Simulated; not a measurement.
Input file:

```
crystal:
  lattice:
    - [3.1540686901, 0.0, 0.0]
    - [-1.5770343451, 2.7315036109, 0.0]
    - [0.0, 0.0, 12.1427509846]
  atoms:
    - { symbol: W, position: [0.2252190107, 0.6666666667, 0.7499331087] }
    - { symbol: W, position: [0.7747809893, 0.3333333333, 0.2500668913] }
    - { symbol: S, position: [0.4401835172, 0.6666666667, 0.1203774713] }
    - { symbol: S, position: [0.5598444733, 0.3333333333, 0.6202447091] }
    - { symbol: S, position: [0.4401555267, 0.6666666667, 0.3797552909] }
    - { symbol: S, position: [0.5598164828, 0.3333333333, 0.8796225287] }
basis:
  ecutwfc: 420
kpoints:
  mp_grid: { grid: [12, 12, 4] }
hamiltonian:
  xc: pbe
  dispersion: d3bj
scf:
  occupations: { method: gaussian, width: 0.05 }
output:
  forces: true
  stress: true
  eigenvalues: true
  write_density: true
  write_potential: true
  elf: true
  volumetric_format: npy
```

Run with:

```sh
dft run input.yaml --threads 2 --pin off --max-ram 4096MiB --backend cpu --events-out ev --progress --plain --runs-dir out
```

Below, planes, directions and counts refer to the conventional cell (a = 3.15 Å, b = 12.14 Å, c = 3.15 Å, α = 90.00°, β = 120.00°, γ = 90.00°).

Space group P2₁/m (the run itself found P-1); a structure from a database of computed crystals, not necessarily the ambient phase; changed on purpose from its base cell (mode 4 frozen in at -0.341 Å, equal normal strain along x, y and z +0.0000).

Theory: DFT PBE+D3(BJ), scalar-relativistic, plane waves, PAW.

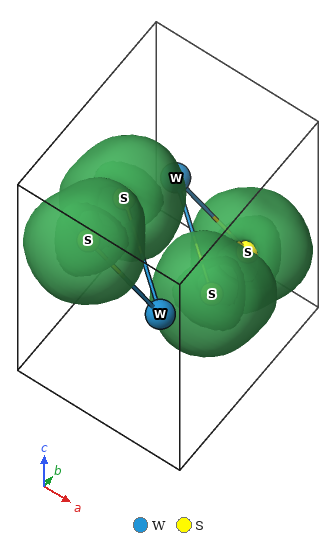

WS$_{2}$. Isosurface of the ELF at 0.75 (green), seen slightly off an axis. Only the valence region is drawn (cores and ρ < 0.01 e/Å³ removed). Sticks mark near contacts.

Core electrons are frozen (PAW), and the valence fields are smoothed inside the atomic spheres.

Q: Where are the electrons localised?

A: At this value the surface marks out four regions wrapped around S (the valence shell of each), counted in one cell of 6 atoms. Any copies at cell faces, edges or corners count once. Along the contacts the grid gives the following. W–S (2.40 Å): the ELF peaks at about 0.85 in the valence shell of S, 0.8 Å from its nucleus, and is about 0.50 at the midpoint.

The PBE+D3(BJ) single point behind this (6 atoms in its input) needed 8.5 s of wall time on 2 threads of AMD EPYC 9R45 (Zen 5), with a peak memory of 0.91 GiB. The host was shared, and the program was a development build.
